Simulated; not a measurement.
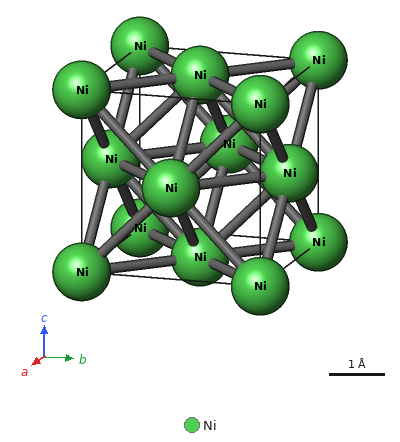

Figure 1. The structure as given in the input (ball-and-stick view of the cell 4 times as large as that of the calculation, set on its symmetry axes, seen slightly off an axis).

Ni: field-gradient calculation

Ni (1 atom in the cell), computed with DFT, PBE, PAW with the program's default frozen-core files, scalar-relativistic, spin-polarised.

The structure derives from an entry of the Crystallography Open Database. Its volume is 0.94 times that of the source entry. It belongs to a series of runs on one base structure; here: volume scaled by 0.94, PAW files. Figures and captions count atoms from 1; the log counts them from 0 in places.

**What the program printed**
```
Engine: dft, aarch64-unknown-linux-gnu
Pseudopotentials: kind: paw
Pseudopotential: Ni, paw, valence charge 18, recommended cutoff 420 eV (normal), Ni.paw
Functional definition: PBE
  parameter kappa = 0.804
  parameter beta = 0.06672455060314922
  exchange = pbe_x(kappa = kappa, mu = beta*pi^2/3)
  correlation = pbe_c(beta = beta)
Crystal: 1 atoms, lattice volume = 10.389 Å³
Basis set: ecut = 420 eV, 181 PW (Γ), exchange–correlation on 36×36×36 points (8 copies of the dense FFT grid, shifted against one another)
Bands: 14, of which v1, the nominal top of the filled ones, is band 9 counted from 1 (8 counted from 0)
Symmetry: 48 space group operations
Space group: Fm-3m (ITA 225), of the structure as read, at distance tolerance 2.2e-5 Å
Magnetic group: BNS 225.116 (UNI 1618), of the structure as read, at distance tolerance 2.2e-5 Å
k-points: 256 of 8000
Non-local potential: Ni, projectors of the file, l = 0: 3, l = 1: 2, l = 2: 3, l = 3: 1
PAW form: soft (Blöchl's): semilocal exchange-correlation on the pseudo side does not see the compensation charge
PAW one-centre angular grid: Ni, 590 points (default); XC on 64 Gauss nodes
Initial density: superposition of atomic densities (chi_scale 0.1, normalization cell)
Starting moments: Σ|m| = 1.5 μB on 1 of 1 site
Initial wavefunctions: pseudopotential atomic-orbital guess
Functional: x = pbe(κ = 0.804, μ = 0.2195149727645171), c = pbe(β = 0.06672455060314922)
SCF iter   1: F=—  HF=-5839.018242 eV  |F-HF|=—  |Δ(HF+E_count)|=         —  Δρ=1.17e-1 (↑1.17e-1 ↓3.44e-2)  dr2=8.65e-1  dr2_m=3.72e-1  M=0.902 μB ∫|m|=0.964 μB  β_m=0.30  ethr=3.10e-3  ⟨swp⟩=5.7  Hψ=37859  notcnv=0
Mixer restart at iter 1: flushing history
preconditioner: auto → none  [metal: Δε(μ)=0.008 eV  Ē_g=16.409 eV  σ=0.050 eV  W_gap=0.04  n_scr=0 (ndim 8)  ℏωp=36.4 eV  f_vac=0.000  D(μ)=1.16/eV (n_scr^D=14)]
SCF iter   2: F=—  HF=-5838.817036 eV  |F-HF|=—  |Δ(HF+E_count)|=   2.01e-1  Δρ=1.04e-1 (↑3.35e-2 ↓1.04e-1)  dr2=3.27e-1  dr2_m=4.03e-1  M=0.766 μB ∫|m|=0.829 μB  β_m=0.30  ethr=3.10e-3  ⟨swp⟩=2.7  Hψ=15619  notcnv=0  defer=176
SCF iter   3: F=—  HF=-5839.119568 eV  |F-HF|=—  |Δ(HF+E_count)|=   3.03e-1  Δρ=5.93e-2 (↑4.57e-2 ↓5.93e-2)  dr2=1.03e-2  dr2_m=2.59e-1  M=0.751 μB ∫|m|=0.821 μB  β_m=0.15  ethr=1.82e-3  ⟨swp⟩=2.6  Hψ=12814  notcnv=0  defer=178
SCF iter   4: F=—  HF=-5839.384083 eV  |F-HF|=—  |Δ(HF+E_count)|=   2.65e-1  Δρ=4.15e-2 (↑3.93e-2 ↓4.15e-2)  dr2=1.16e-3  dr2_m=1.53e-1  M=0.708 μB ∫|m|=0.782 μB  β_m=0.39  ethr=5.71e-5  ⟨swp⟩=2.5  Hψ=15288  notcnv=0  defer=202
SCF iter   5: F=—  HF=-5839.706706 eV  |F-HF|=—  |Δ(HF+E_count)|=   3.23e-1  Δρ=4.11e-3 (↑1.37e-3 ↓4.11e-3)  dr2=1.87e-3  dr2_m=1.83e-4  M=0.641 μB ∫|m|=0.724 μB  β_m=0.41  ethr=6.43e-6  ⟨swp⟩=2.7  Hψ=17001  notcnv=0  defer=203
SCF iter   6: F=—  HF=-5839.708921 eV  |F-HF|=—  |Δ(HF+E_count)|=   2.22e-3  Δρ=1.62e-3 (↑1.62e-3 ↓1.03e-3)  dr2=4.03e-4  dr2_m=1.38e-5  M=0.636 μB ∫|m|=0.719 μB  β_m=0.70  ethr=6.43e-6  ⟨swp⟩=1.4  Hψ=9400  notcnv=0  defer=203
SCF iter   7: F=—  HF=-5839.711718 eV  |F-HF|=—  |Δ(HF+E_count)|=   2.80e-3  Δρ=3.22e-3 (↑1.64e-3 ↓3.22e-3)  dr2=1.38e-3  dr2_m=7.46e-5  M=0.632 μB ∫|m|=0.717 μB  β_m=0.85  ethr=2.24e-6  ⟨swp⟩=1.0  Hψ=7168  notcnv=0  defer=203  recentre
SCF iter   8: F=—  HF=-5839.712381 eV  |F-HF|=—  |Δ(HF+E_count)|=   6.62e-4  Δρ=3.01e-4 (↑3.01e-4 ↓2.98e-4)  dr2=2.14e-5  dr2_m=1.27e-7  M=0.631 μB ∫|m|=0.716 μB  β_m=0.93  ethr=2.24e-6  ⟨swp⟩=2.2  Hψ=10515  notcnv=0  defer=203
SCF iter   9: F=—  HF=-5839.712446 eV  |F-HF|=—  |Δ(HF+E_count)|=   6.51e-5  Δρ=1.03e-4 (↑5.65e-5 ↓1.03e-4)  dr2=1.52e-6  dr2_m=6.44e-8  M=0.630 μB ∫|m|=0.716 μB  β_m=0.96  ethr=1.19e-7  ⟨swp⟩=2.2  Hψ=10104  notcnv=0  defer=203
SCF iter  10: F=—  HF=-5839.712446 eV  |F-HF|=—  |Δ(HF+E_count)|=   6.19e-7  Δρ=2.25e-5 (↑1.18e-5 ↓2.25e-5)  dr2=7.17e-8  dr2_m=3.26e-9  M=0.630 μB ∫|m|=0.716 μB  β_m=0.98  ethr=8.44e-9  ⟨swp⟩=2.5  Hψ=10529  notcnv=0  defer=203
SCF iter  11: F=-5839.712446 eV  HF=-5839.712446 eV  |F-HF|=2.13e-10  |Δ(HF+E_count)|=   3.26e-9  Δρ=1.57e-6 (↑6.22e-7 ↓1.57e-6)  dr2=3.01e-10  dr2_m=2.58e-11  M=0.630 μB ∫|m|=0.716 μB  ethr=3.99e-10  ⟨swp⟩=6.9  Hψ=39459  notcnv=0
SCF 1 converged in 11 iterations: F = -5839.712446 eV  dr2 = 3.01e-10
  greatest PAW one-centre occupation: 1.001 electrons in one spin orbital (limit 2), on the Ni atom at site 0 (counted from 0), in its partial waves of l = 1
```

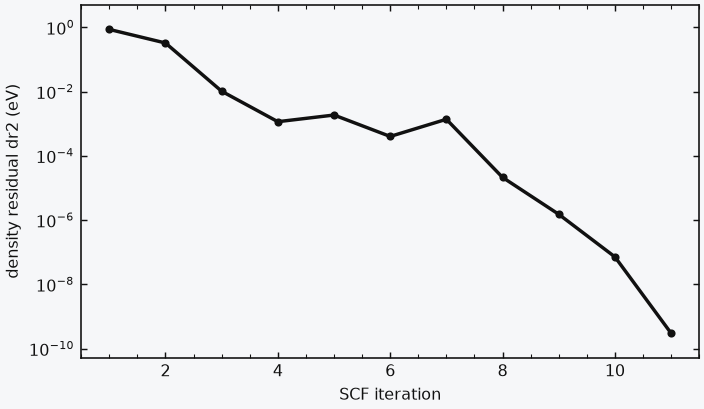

Figure 2. Convergence of the self-consistent field: density residual dr2 against the SCF iteration. The residual comes down, with one marked jump up, by a factor of about 3, at step 7.

```
SCF converged after 11 iterations
Magnetization: 0.6299 μB (9.3149 up, 8.6851 down)
Absolute magnetization: 0.7163 μB (∫|ρ↑−ρ↓|, with the PAW one-centre terms)
Spin contamination: 0.0064 ħ² per cell (⟨S²⟩ above its minimum at these occupations)
Per-site moments (μB) at R_I (Å): [(0.6668895372726895, 1.0103027776405678)]
Free energy (F): -5839.712446 eV
Harris-Foulkes:  -5839.712446 eV  (|F-HF|=2.13e-10)
Internal energy: -5839.699299 eV  (E = F + TS)
E sigma→0 (E₀):  -5839.705873 eV
Entropy (-TS):   -0.013147 eV (-13.147 meV/atom)
Fermi energy:    19.266595 eV
--- Per-component energies (eV) ---
  E_band       = -266.770087
  E_kinetic    = 283.053152
  E_local      = -3360.360906  (includes V_loc(G=0)·N_el)
  E_nonlocal   = 635.062953
  E_hartree    = 1404.798462
  E_xc         = -85.289844
  E_vxc        = -110.015696  (∫ρ·V_xc dr)
  E_paw        = -1629.154133  (= ΣΔE_a)
  E_vpaw       = -524.108334  (= ΣTr[D̂ρ^β])
  E_aug_tail   = 0.000507  (compensation charges beyond the density's cutoff)
  E_ewald      = -3087.809491
  E_smearing   = -0.013147  (= −TS)
  E_closure    = -0.000000  (closes the sum)
  Σ components = -5839.712446   (vs F -5839.712446, Δ=0.00e0)
--- Forces (eV/Å), atoms counted from 1 ---
  atom   1  Ni    -0.00000000     0.00000000     0.00000000
  max |Σ_I F_I| component: 2.88e-32 eV/Å
--- Stress (GPa, compression-positive) ---
       10.599001       0.000000      -0.000000
       -0.000000      10.599001      -0.000000
       -0.000000      -0.000000      10.599001
  P = ⅓ Tr σ = 10.5990 GPa (105.990 kbar)
--- PAW observables at the nuclei: V_zz in 10²¹ V/m², potentials from the cell's mean, atoms counted from 1 ---
  atom   1  Ni V_zz =    +0.000000   η = 0.0000   by run symmetry: forbidden
            electrostatic potential = -3577.056799 V   contact ρ = 130409.091376 e/Å³   contact ρ_s (e/Å³): all electrons -1.361376, valence +0.584641
--- Band table (eV; the first three rows and the last of 512) ---
  k-point 0 ↑: bands = ["-84.4945", "-44.7292", "-44.7292", "-44.7292", "9.8096", "16.6804", "16.6804", "16.6804", "17.9478", "17.9478", "43.1270", "47.4569", "47.4569", "47.4569"]
  k-point 1 ↑: bands = ["-84.4935", "-44.7357", "-44.7302", "-44.7302", "9.9111", "16.6525", "16.7043", "16.7043", "17.9373", "17.9373", "42.8598", "46.0218", "47.1918", "47.1918"]
  k-point 2 ↑: bands = ["-84.4906", "-44.7542", "-44.7328", "-44.7328", "10.2119", "16.5754", "16.7688", "16.7688", "17.9127", "17.9127", "41.5441", "44.6282", "46.6593", "46.6593"]
  k-point 255 ↓: bands = ["-83.5978", "-44.0837", "-44.0837", "-44.0088", "15.5975", "16.5870", "16.5870", "18.4417", "19.6898", "27.3856", "27.3856", "29.6571", "30.9165", "50.1374"]
```

**File rho_z.tsv**
```
# z_ang	rho[e/angstrom^3]	rho_spin[e/angstrom^3]
# format = dft-planar-average/11
# lattice	0.000000000	1.731859261	1.731859261
# lattice	1.731859261	0.000000000	1.731859261
# lattice	1.731859261	1.731859261	0.000000000
# sites	1
# site	28	0.000000000	0.000000000	0.000000000
0.000000	4.703723e0	2.057334e-1
0.136068	4.282300e0	1.816548e-1
0.272135	3.268758e0	1.278957e-1
0.408203	2.167603e0	7.623520e-2
0.544271	1.325138e0	4.069126e-2
0.680339	8.053430e-1	1.911665e-2
0.816406	5.239215e-1	6.334060e-3
0.952474	3.854670e-1	-1.180585e-3
1.088542	3.271361e-1	-4.956780e-3
1.224609	3.122028e-1	-5.990317e-3
1.360677	3.271361e-1	-4.956780e-3
1.496745	3.854670e-1	-1.180585e-3
1.632813	5.239215e-1	6.334060e-3
1.768880	8.053430e-1	1.911665e-2
1.904948	1.325138e0	4.069126e-2
2.041016	2.167603e0	7.623520e-2
2.177083	3.268758e0	1.278957e-1
2.313151	4.282300e0	1.816548e-1
```

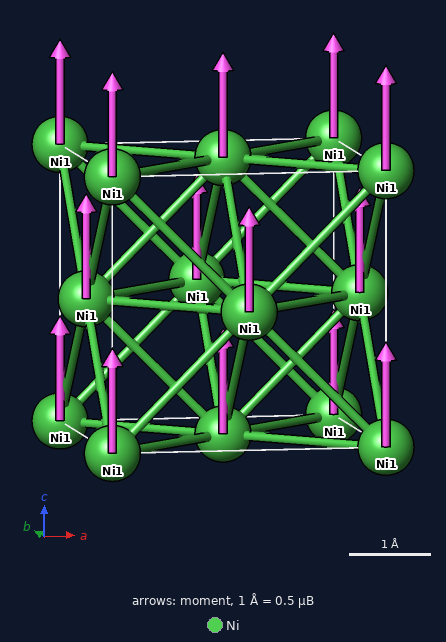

Figure 3. Magnetic moments of the sites as pink arrows (ball-and-stick view of the cell 4 times as large as that of the calculation, set on its symmetry axes, seen slightly off an axis; atoms are numbered from 1 in the order of the input); small moments hardly show. The run is collinear, so the axis drawn is arbitrary. Site moments: Ni1 (0.67 μB). They are counted near the atoms and needn't add up to the moment of the cell.

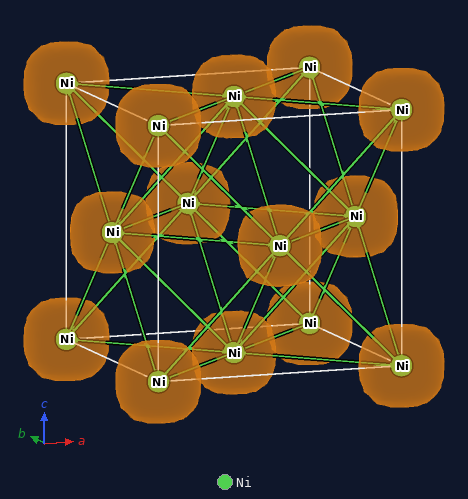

Figure 4. Isosurface of the magnetisation density (up minus down) at +0.2 e/Å³ (orange), seen slightly off an axis. Sticks mark near contacts. The outline is the cell set on symmetry axes. The cell of the calculation (1 atoms) carries 0.6 μB net. The fields are those of the smooth PAW valence density.

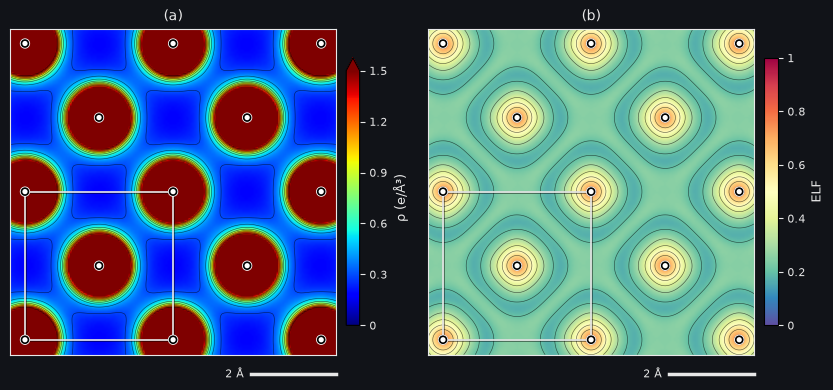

Figure 5. (a) valence electron density; (b) electron localisation function on the (010) plane of the conventional cell. Circles mark the nuclei in the plane (Ni). Ni–Ni (2.45 Å): ρ at the midpoint is about 0.35 e/Å³; the ELF is about 0.25 at the midpoint; no localised pair between them. Away from the nuclei the density in this plane falls to 0.19 e/Å³ at its lowest. The strong features right at Ni lie inside the PAW spheres (semicore, d or f shells) and say nothing about bonding.

This output came from the following input.

**The input**
```yaml
crystal:
  lattice:
    - [0.0, 1.7318592609, 1.7318592609]
    - [1.7318592609, 0.0, 1.7318592609]
    - [1.7318592609, 1.7318592609, 0.0]
  atoms:
    - { symbol: Ni, position: [0.0, 0.0, 0.0], spin: 1.5 }
magnetization:
  spin_polarized: true
kpoints:
  mp_grid: { grid: [20, 20, 20] }
scf:
  occupations: { method: fermi_dirac, width: 0.05 }
hamiltonian:
  xc: pbe
  pseudopotentials: { kind: paw }
output:
  forces: true
  stress: true
  eigenvalues: true
  efg: { contact_densities: true }
  write_density: true
  write_potential: true
  elf: true
  volumetric_format: npy
```

Launch command:
```bash
dft run input.yaml --threads 1 --pin off --max-ram 3072MiB --backend cpu --events-out ev --progress --plain --runs-dir out
```

**Results in brief**

| quantity | value |
| --- | --- |
| outcome | converged |
| space group (tolerance 0.01 Å) | Fm-3m (225) |
| electrons treated | 18 |
| free energy | −5839.7124 eV |
| Fermi energy | 19.267 eV |
| net moment of the cell | 0.63 μB |
| integrated absolute moment | 0.72 μB |
| pressure | 10.60 GPa |
| field gradient V_zz (10²¹ V/m²) | zero at all sites |
| largest force (length of the vector) | under 0.001 eV/Å |
| hardware | 1 thread of Arm Neoverse V2, 24 GiB of memory available, shared host |
| wall time | 8.4 s |
| peak memory | 0.38 GiB |

**Remarks**

The cell is under a pressure of 10.6 GPa at this level, so it is not at its equilibrium volume.
